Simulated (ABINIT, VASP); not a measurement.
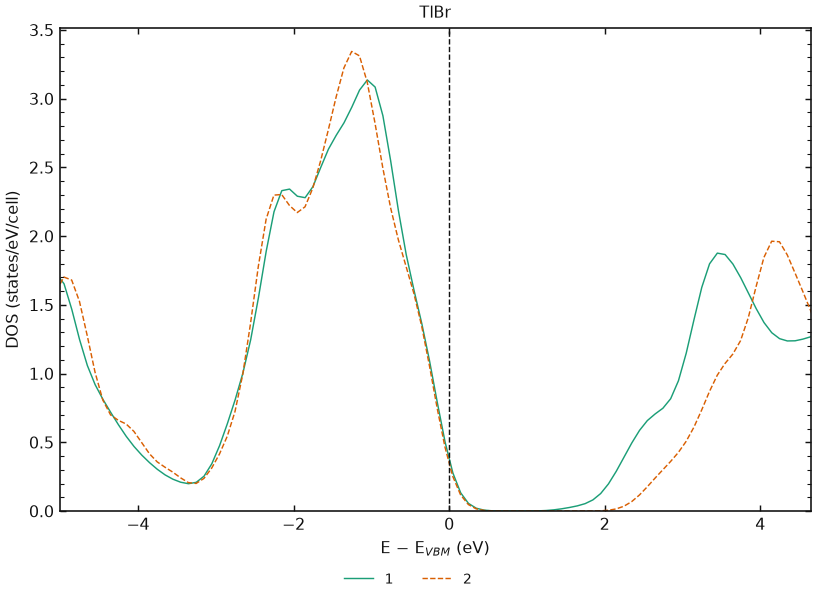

Total densities of states of CsCl-type TlBr, space group Pm-3m (No. 221), 2 atoms in the cell (cubic a = 3.980 Å), by two methods on the same cell. The DOS curves are built from the levels of the k mesh with Gaussians 0.55 eV wide, which also blur the band edges; ripples of that width can come from the mesh. Each is counted from its own valence-band top.

**Which curve is which? The methods: r2SCAN (ABINIT), LDA (VASP).**

1 is LDA (VASP); 2 is r2SCAN (ABINIT). LDA (VASP) gives a gap of 1.65 eV and r2SCAN (ABINIT) gives a gap of 2.31 eV.

Settings. LDA (VASP): VASP PAW LDA potentials, release 64 (Tl_d, Br), no spin polarisation, no spin-orbit coupling, 8×8×8 k mesh, 520 eV cutoff, Gaussian smearing of 0.02 eV (VASP 6.6.1). r2SCAN (ABINIT): JTH PAW LDA v2.0, no spin polarisation, no spin-orbit coupling, 7×7×7 k mesh, 544 eV cutoff, Fermi-Dirac smearing of 0.05 eV (ABINIT).

Gaps are the smallest over all k points computed. The two runs differ in program as well. Spin-orbit coupling is left out, which matters for Tl and Br. r2SCAN (ABINIT): the PAW data sets were made with another functional. An odd mesh through Γ misses points on the zone boundary, where band edges often lie.

Wall times: r2SCAN band structure in ABINIT, 2.6 min on one thread of Arm Neoverse V1. The hosts were shared with other jobs.
